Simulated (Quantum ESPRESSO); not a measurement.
## Energy of Sn along an even scaling of the cell

System: Sn (1 atom in the cell).
Method: Kohn-Sham DFT of a periodic cell, LDA, GBRV 1.5 LDA, no spin polarisation (Quantum ESPRESSO 7.5).

The 7 runs differ only in the geometry, by an even scaling of the cell at fixed fractional positions. The structure derives from a Materials Project entry.

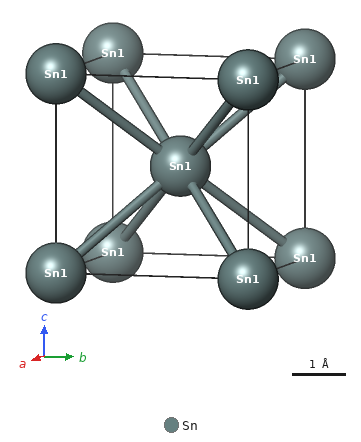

Figure 1. The structure of run 4 (ball-and-stick view of the cell 2 times as large as that of the calculation, set on its symmetry axes, seen slightly off an axis; atoms are numbered from 1 in the order of the input). An atom can appear more than once, as a periodic image.

**Input of run 4**
```
&CONTROL
  calculation = 'scf'
  prefix = 'pwscf'
  outdir = './tmp'
  pseudo_dir = './pseudo'
  tstress = .true.
  disk_io = 'nowf'
/
&SYSTEM
  ibrav = 0
  nat = 1
  ntyp = 1
  ecutwfc = 68
  ecutrho = 544
  nbnd = 13
  occupations = 'smearing'
  smearing = 'fd'
  degauss = 0.00367493
/
&ELECTRONS
  conv_thr = 2d-10
  electron_maxstep = 120
  mixing_beta = 0.5
/
ATOMIC_SPECIES
Sn   118.7100 sn_lda_v1.4.uspp.F.UPF
CELL_PARAMETERS angstrom
  -1.8946518192    1.8946518192    1.8946518192
   1.8946518192   -1.8946518192    1.8946518192
   1.8946518192    1.8946518192   -1.8946518192
ATOMIC_POSITIONS crystal
Sn     0.0000000000    0.0000000000    0.0000000000
K_POINTS automatic
10 10 10 0 0 0
```

Command:
```bash
OMP_NUM_THREADS=1 mpirun -n 2 pw.x -nk 2 -in pw.in > pw.out
```

Lattice vectors (Å) and fractional positions of run 4:
```
  -1.894652    1.894652    1.894652
   1.894652   -1.894652    1.894652
   1.894652    1.894652   -1.894652
Sn  0.000000  0.000000  0.000000
```

Run 5 differs from it as follows:
```diff
-  -1.8946518192    1.8946518192    1.8946518192
-   1.8946518192   -1.8946518192    1.8946518192
-   1.8946518192    1.8946518192   -1.8946518192
+  -1.9071995479    1.9071995479    1.9071995479
+   1.9071995479   -1.9071995479    1.9071995479
+   1.9071995479    1.9071995479   -1.9071995479
```

**Results, with one run withheld**

```tsv
run	volume per atom (Å³)	free energy per atom, from the lowest run given (meV)	pressure (GPa)
1	25.573	0.00	−0.81
2	26.117	3.82	−1.90
3	26.661	11.03	−2.81
4	27.205	21.29	−3.66
5	27.749	?	?
6	28.293	49.44	−5.02
7	28.837	66.84	−5.63
```

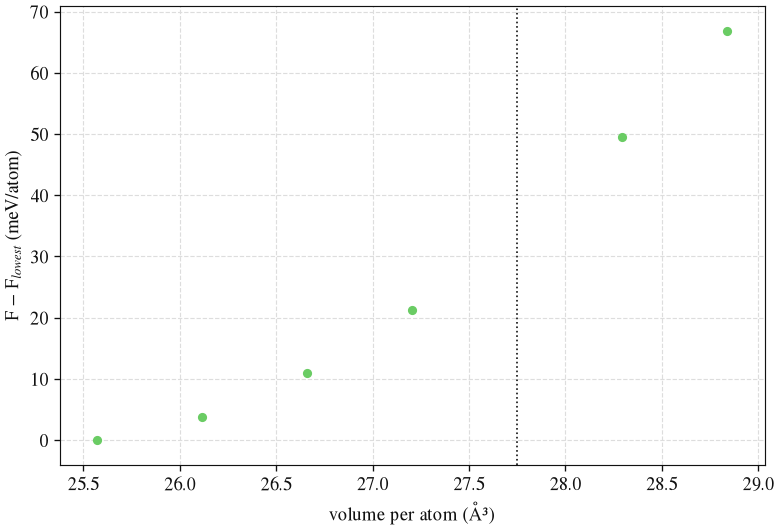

Figure 2. Free energy per atom of the runs given; the dotted line marks run 5.

Fit the runs given and predict run 5.

A cubic polynomial in V^(−2/3) (the Birch–Murnaghan form), fitted to the 6 runs given, misses them by at most 0.02 meV per atom. With x = V^(−2/3) − 0.11091 Å⁻², it reads F = 18.541 − 7380.8 x + 7.0585e+05 x² + 1.7521e+06 x³ (meV per atom). At run 5 it gives 34.18 meV per atom, and the run itself gives 34.16. The slope of the fit gives a pressure −dF/dV of −4.16 GPa there, and the run prints −4.39 GPa. The two needn't agree exactly: the fit is approximate, and the printed stress carries an error of its own. The fit has no minimum inside this range.

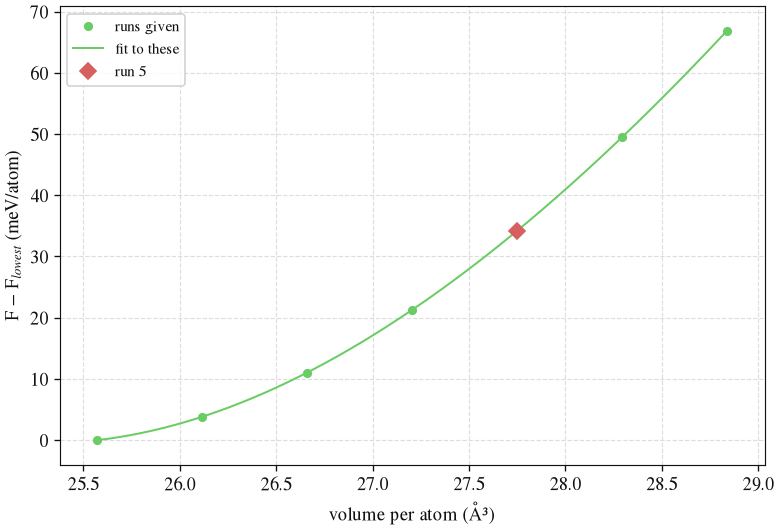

Figure 3. The fit and the withheld run.

**Some lines of the output (run 5)**
```
[...]
     number of k points=    47  Fermi-Dirac smearing, width (Ry)=  0.0037
     total energy              =    -158.61404493 Ry
     total energy              =    -158.89577595 Ry
     total energy              =    -158.89694780 Ry
     total energy              =    -158.89734832 Ry
     total energy              =    -158.89747945 Ry
     total energy              =    -158.89747914 Ry
     total energy              =    -158.89748096 Ry
     total energy              =    -158.89748104 Ry
     the Fermi energy is    10.1665 ev
!    total energy              =    -158.89748104 Ry
     The total energy is F=E-TS. E is the sum of the following terms:
     Computing stress (Cartesian axis) and pressure
          total   stress  (Ry/bohr**3)                   (kbar)     P=      -43.92
```

Timing: 7 timed runs behind this (LDA single point) needed 7 to 8.4 s of wall time each (median 8.2 s), on 2 MPI ranks of Intel Xeon 6975P-C (Granite Rapids). The hosts were shared with other jobs, which can slow a run.
